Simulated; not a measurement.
C: phonon calculation

C (4 atoms in the cell), computed with DFT LDA, scalar-relativistic, plane waves, PAW, no spin polarisation.

The structure derives from a Materials Project entry. It belongs to a series of runs on one base structure; here: zone-centre phonons at 2 GPa. Figures and captions count atoms from 1; the log counts them from 0 in places.

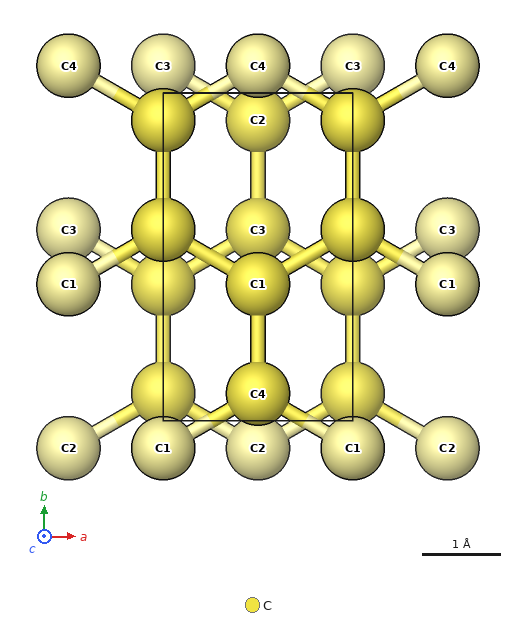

**Figure 1.** The structure (ball-and-stick view of the cell 2 times as large as that of the calculation, set on its symmetry axes, along the c axis; neighbours outside the cell are drawn fainter; atoms are numbered from 1 in the order of the input). Near neighbours in the crystal (not all of them lie inside the picture): C has 3 C at 1.41 Å.

Input:
```yaml
crystal:
  lattice:
    - [1.2210280225, -2.1129899567, 0.0]
    - [1.2210280225, 2.1129899567, 0.0]
    - [0.0, 0.0, 6.3989909514]
  atoms:
    - { symbol: C, position: [0.0832989689, 0.9167010311, 0.75] }
    - { symbol: C, position: [0.5832989689, 0.4167010311, 0.25] }
    - { symbol: C, position: [0.9167010311, 0.0832989689, 0.25] }
    - { symbol: C, position: [0.4167010311, 0.5832989689, 0.75] }
basis:
  ecutwfc: 420
kpoints:
  mp_grid: { grid: [20, 20, 8] }
hamiltonian:
  xc: lda
scf:
  occupations: { method: fermi_dirac, width: 0.15 }
output:
  eigenvalues: true
phonons:
  method: dfpt
  eigenvectors: true
```

Command:
```bash
dft run input.yaml --threads 1 --pin off --max-ram 3072MiB --backend cpu --events-out ev --progress --plain --runs-dir out
```

Output:
```
zone centre: on kpoints.mp_grid the ground state, and the responses unless they are solved on pairs of k-points, stand on 555 of the mesh's 3200 k-points, reduced under 4 symmetry operations, with k and −k counted as one. Each operation leaves every solved displacement unchanged or reverses it
Engine: dft, aarch64-unknown-linux-gnu
Pseudopotentials: kind: paw
Pseudopotential: C, paw, valence charge 4, recommended cutoff 420 eV (normal), C.paw
Functional definition: SPW92
  exchange = slater_x
  correlation = pw_c
Crystal: 4 atoms, lattice volume = 33.019 Å³
Basis set: ecut = 420 eV, 639 PW (Γ), exchange–correlation on 36×36×96 points (8 copies of the dense FFT grid, shifted against one another)
Bands: 12, of which v1, the nominal top of the filled ones, is band 8 counted from 1 (7 counted from 0)
Symmetry: 16 space group operations
k-points: 555 of 3200 (irreducible under 4 space group operations, time reversal used)
Non-local potential: C, projectors of the file, l = 0: 2, l = 1: 2, l = 2: 1
PAW form: soft (Blöchl's): semilocal exchange-correlation on the pseudo side does not see the compensation charge
PAW frozen core: C, regenerated for the run's functional, and the local potential with it (the file was generated under x = pbe(κ = 0.804, μ = 0.2195149727645171), c = pbe(β = 0.06672455060314922))
PAW one-centre angular grid: C, 110 points (default); XC on 64 Gauss nodes
Initial density: superposition of atomic densities (neutral atoms: chi_scale 0, normalization atom), corrected by the library's trained network
Initial wavefunctions: pseudopotential atomic-orbital guess
Functional: x = slater, c = lda
SCF iter   1: F=—  HF=-971.920018 eV  |F-HF|=—  |Δ(HF+E_count)|=         —  Δρ=5.85e-3  dr2=4.26e-3  ethr=1.77e-3  ⟨swp⟩=4.6  Hψ=34824  notcnv=0
preconditioner: auto → none  [metal: Δε(μ)=0.320 eV  Ē_g=15.856 eV  σ=0.150 eV  W_gap=0.48  n_scr=4 (ndim 8)  ℏωp=25.8 eV  f_vac=0.000  D(μ)=0.06/eV (n_scr^D=0)  sad-step TF]
SCF iter   2: F=—  HF=-971.919862 eV  |F-HF|=—  |Δ(HF+E_count)|=   1.55e-4  Δρ=3.35e-3  dr2=1.75e-3  ethr=2.66e-5  ⟨swp⟩=1.7  Hψ=12569  notcnv=0
SCF iter   3: F=—  HF=-971.919588 eV  |F-HF|=—  |Δ(HF+E_count)|=   2.74e-4  Δρ=2.27e-4  dr2=7.58e-6  ethr=1.09e-5  ⟨swp⟩=1.0  Hψ=6701  notcnv=0
SCF iter   4: F=—  HF=-971.919592 eV  |F-HF|=—  |Δ(HF+E_count)|=   3.42e-6  Δρ=4.25e-5  dr2=2.09e-7  ethr=4.74e-8  ⟨swp⟩=2.1  Hψ=11002  notcnv=0
SCF iter   5: F=—  HF=-971.919592 eV  |F-HF|=—  |Δ(HF+E_count)|=   6.08e-7  Δρ=3.30e-6  dr2=1.78e-9  ethr=1.31e-9  ⟨swp⟩=2.1  Hψ=9115  notcnv=0
SCF iter   6: F=—  HF=-971.919592 eV  |F-HF|=—  |Δ(HF+E_count)|=  5.78e-10  Δρ=5.20e-7  dr2=4.19e-11  ethr=1.11e-11  ⟨swp⟩=2.3  Hψ=11283  notcnv=0
SCF iter   7: F=-971.919592 eV  HF=-971.919592 eV  |F-HF|=1.14e-13  |Δ(HF+E_count)|=  1.49e-11  Δρ=6.50e-8  dr2=5.13e-13  ethr=1.00e-12  ⟨swp⟩=6.0  Hψ=29130  notcnv=0
SCF 1 converged in 7 iterations: F = -971.919592 eV  dr2 = 5.13e-13
  greatest PAW one-centre occupation: 0.672 electrons in one spin orbital (limit 2), on the C atom at site 3 (counted from 0), in its partial waves of l = 0
```

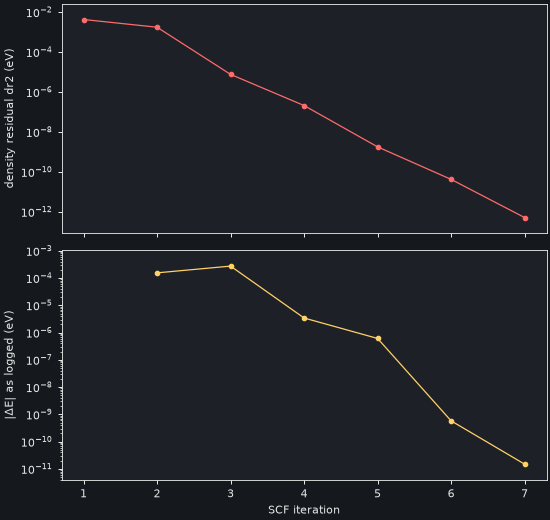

**Figure 2.** Convergence of the self-consistent field: density residual dr2 and size of the energy change against the SCF iteration. The residual falls at every step.

```
DFPT response loops at Γ: preconditioner auto → Kerker (q_TF=auto, 2.418 Å⁻¹) (partly filled bands, converged f_vac=0.000); β = 1.00, the filter's whole step (`scf.mixing.beta` (0.50) is not read by the response loops under this deck's `scf.mixing.preconditioner`; to damp them name `kerker` or `kerker_dos`, under which they read `scf.mixing.beta`, and type it under 1.00, their step now; both keys bind the ground state too); Broyden in place of MSR1
SCF converged after 7 iterations
Free energy (F): -971.919592 eV
Harris-Foulkes:  -971.919592 eV  (|F-HF|=1.14e-13)
Internal energy: -971.914103 eV  (E = F + TS)
E sigma→0 (E₀):  -971.916848 eV
Entropy (-TS):   -0.005489 eV (-1.372 meV/atom)
Fermi energy:    7.545763 eV
--- Per-component energies (eV) ---
  E_band       = -26.837147
  E_kinetic    = 366.999411
  E_local      = -573.425825  (includes V_loc(G=0)·N_el)
  E_nonlocal   = 114.476212
  E_hartree    = 166.864392
  E_xc         = -191.011456
  E_vxc        = -237.523910  (∫ρ·V_xc dr)
  E_paw        = -367.924560  (= ΣΔE_a)
  E_vpaw       = -31.091867  (= ΣTr[D̂ρ^β])
  E_aug_tail   = 0.000040  (compensation charges beyond the density's cutoff)
  E_ewald      = -488.143647
  E_core_change = 0.251330  (= ΣΔE_core)
  E_smearing   = -0.005489  (= −TS)
  E_closure    = 0.000000  (closes the sum)
  Σ components = -971.919592   (vs F -971.919592, Δ=0.00e0)
--- Band table (eV; the first three rows and the last of 555) ---
  k-point 0: bands = ["-12.2635", "-11.8125", "-1.5390", "1.0216", "4.4618", "4.4917", "4.5112", "4.5183", "11.7183", "15.9109", "15.9682", "16.0192"]
  k-point 1: bands = ["-12.2477", "-11.8314", "-1.4581", "0.8971", "4.4646", "4.4936", "4.5109", "4.5171", "11.9481", "15.9172", "15.9726", "16.0172"]
  k-point 2: bands = ["-12.2026", "-11.8844", "-1.2235", "0.5604", "4.4703", "4.4955", "4.5085", "4.5108", "12.5979", "15.9338", "15.9770", "16.0112"]
  k-point 554: bands = ["-6.6251", "-6.6251", "-5.8443", "-5.8443", "1.0042", "1.0042", "5.0460", "5.0460", "9.0661", "9.0661", "15.2246", "15.2246"]
--- Phonons (Γ-DFPT): 3 representative perturbations + reference, on 555 of 3200 k-points (Σ response iterations 9) ---
  k mesh reduced under 4 symmetry operations, with k and −k counted as one. Each operation leaves every solved displacement unchanged or reverses it
  ASR residual: 4.887e-5 → 0.000e0 eV/Å²; symmetrization residual: 7.841e-14 eV/Å²
  ASR residual per site (eV/Å²): 4.89e-5 4.89e-5 4.89e-5 4.89e-5
  Γ frequencies (cm⁻¹): -48.31 0.00 0.00 0.00 68.37 154.85 882.13 887.57 1604.50 1607.31 1609.35 1625.98
  non-analytic LO–TO correction: not included (Born effective charges unavailable; polar crystals: no LO–TO splitting at Γ)
```

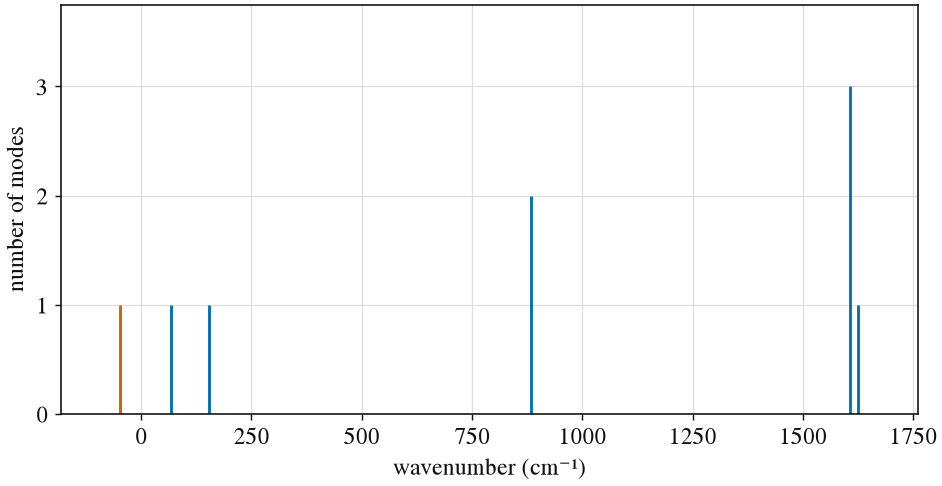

**Figure 3.** Optical phonons at the zone centre (no LO–TO term); neighbouring modes closer than 8 cm⁻¹ are counted in one stick, and imaginary ones are drawn at negative wavenumbers. 9 modes from 48i to 1626 cm⁻¹, 1 imaginary beyond 8i (48i cm⁻¹): the structure is unstable at the zone centre.

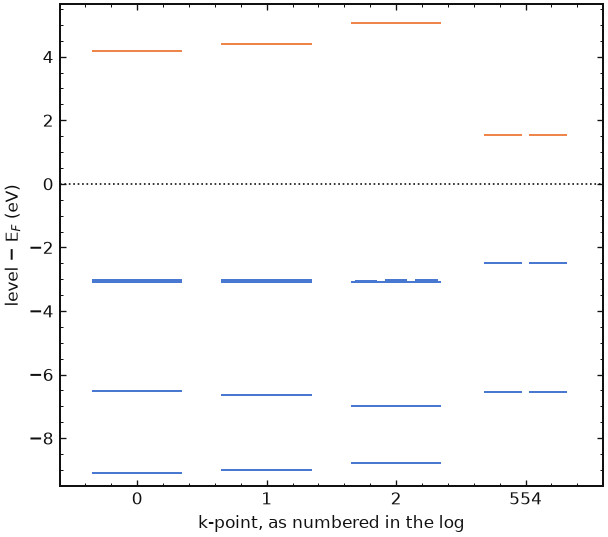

**Figure 4.** Kohn–Sham levels near the Fermi level (dotted) at the few k-points that the log prints; levels within 0.02 eV of each other stand side by side. The system is metallic on the full mesh.

Summary:

```csv
quantity,value
outcome,converged
space group (tolerance 0.01 Å),Fmmm (69)
electrons treated,16
free energy,−971.9196 eV
Fermi energy,7.546 eV
gap on the k-point mesh,none (metallic)
hardware,"1 thread of Arm Neoverse V1, 24 GiB of memory available, shared host"
wall time,68 s
peak memory,0.95 GiB
```

Remarks:

Results are sensitive to the k-point mesh.
